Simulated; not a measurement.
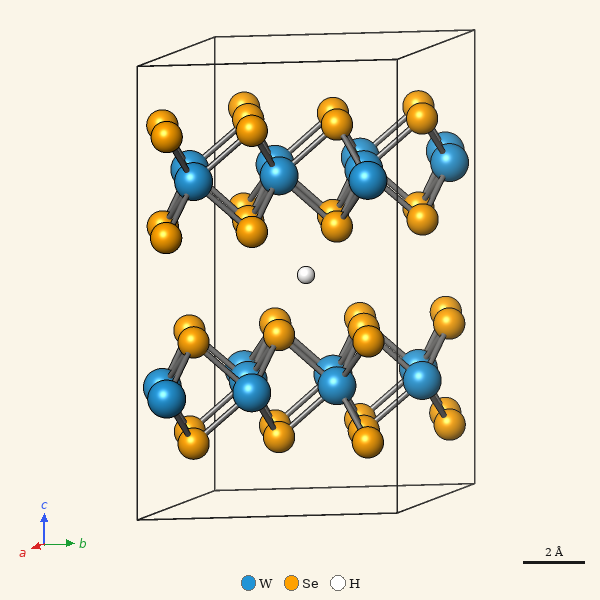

View slightly off an axis, drawn as a ball-and-stick model. The lines enclose the supercell; boundary atoms appear with their images. The host is WSe2, in a cell of 42 sites, and the cell carries a charge of -1.

### Name the defect and give its surroundings.

An interstitial hydrogen atom. It has no bonds drawn to it. Some metal-metal contacts may not be counted.

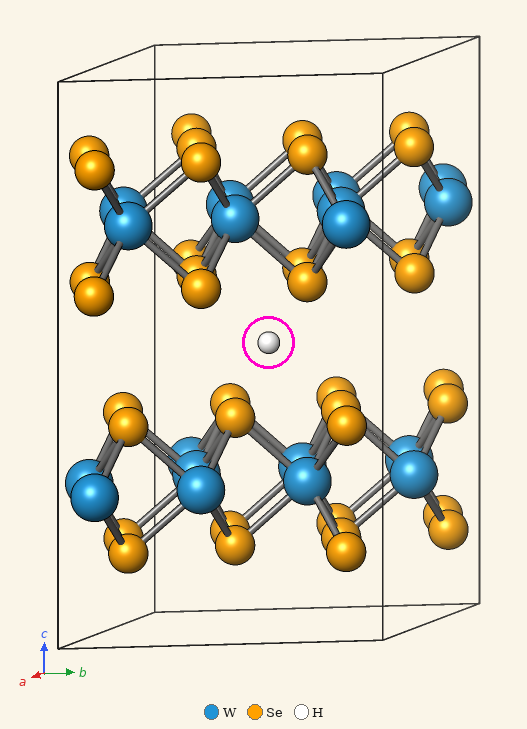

The same cell with a ring at the defect's site.

The atoms were relaxed in the host's cell with DFT PBE, scalar-relativistic, plane waves, PAW.

The PBE relaxation behind this (43 atoms in its input) took 9 min of wall time on 4 threads of Arm Neoverse N1, with a peak memory of 6.2 GiB. The machine was shared with other jobs. The program was a development build.
